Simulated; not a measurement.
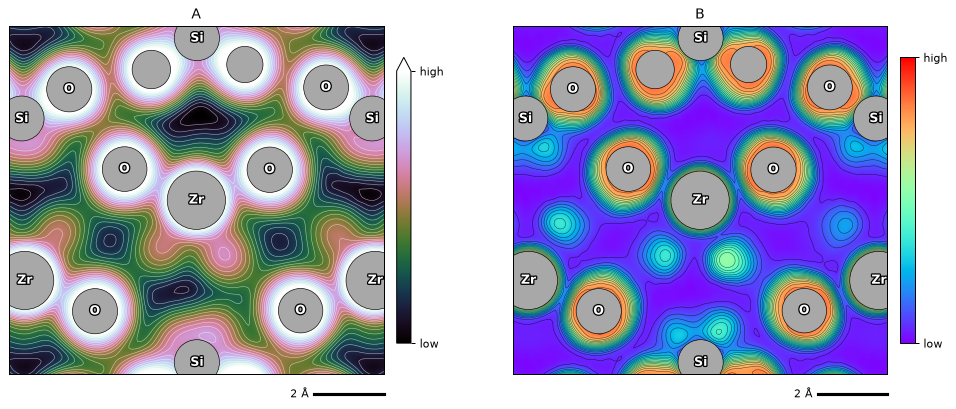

Zr6Si6SO23 (cell with a defect): 2 fields on the (110) plane of the calculation cell, with unlabelled colour scales. Grey discs cover the atomic cores.

Theory: DFT PBEsol, scalar-relativistic, plane waves, PAW.

Q: Match the panels to the quantities (electron localisation function and valence pseudo-density).

A: Panel A: valence pseudo-density. Panel B: electron localisation function. From the grid: Si–O (1.62 Å): ρ at the midpoint is about 1.3 e/Å³; the ELF peaks at about 0.85 between the atoms: a short, strongly polar bond.

Run time: the PBEsol relaxation behind this (36 atoms in its input) took 42 s of wall time on 8 threads of Arm Neoverse V1, with a peak memory of 1.9 GiB. The host was shared, and the program was a development build.
